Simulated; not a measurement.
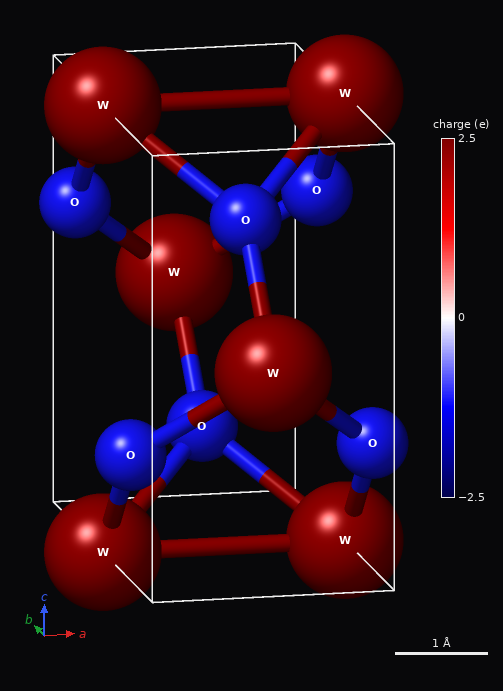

Structure drawing (ball-and-stick), viewed slightly off an axis. The edges of the cell (the run's own, in a reduced setting) are marked. The atoms of this WO2 cell are coloured by their Bader charge.

The numbers come from DFT PBE, scalar-relativistic, plane waves, PAW, using a 420 eV plane-wave basis, k-points about 0.19 Å⁻¹ apart, Gaussian smearing of 0.1 eV, no spin polarisation.

Q: Which way does the charge move?

A: Most positive: W; most negative: O. Charges: about W +2.3 e; O -1.1 e.

Provenance: a structure listed in the Materials Project. Earlier steps of the study may have refined or changed the cell and positions. The program was used for an electronic-structure calculation on it.

A run of the PBE single point behind this (6 atoms in its input) took 3.1 min on one thread of Intel Xeon Platinum 8488C (Sapphire Rapids), with a peak memory of 1.5 GiB. The host was shared, so the time is rough. The program was a development build.
